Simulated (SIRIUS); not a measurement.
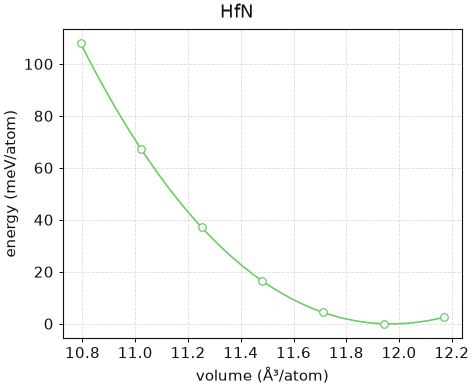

The picture above shows the energy against volume for HfN, space group Fm-3m (No. 225).

Cell as given: a = 3.190 Å, b = 3.190 Å, c = 3.190 Å, α = 60.00°, β = 60.00°, γ = 60.00°; 2 atoms.

Calculation (SIRIUS 7.12.0): all-electron LAPW DFT, no spin polarisation; energies at scaled volumes of the given cell, shape and fractions fixed, counted from the fit's minimum, third-order Birch-Murnaghan fit. Level: RPBE.

k mesh 10×10×10; occupations Fermi–Dirac; smearing width 0.05 eV; potentials all electron FP LAPW; program settings basis apw+lo standard, gk cutoff 4.55 1/bohr, pw cutoff 24 1/bohr.

Tabulate the plotted points.

```csv
volume (Å³/atom),energy (meV/atom)
10.79,108
11.02,67
11.25,37
11.48,16
11.71,4
11.94,0
12.17,3
```

Cost: a run of the RPBE equation of state behind this (2 atoms in its input) took 19 min of wall time on one thread of Arm Neoverse V1. The host was shared with other jobs, which can slow a run.
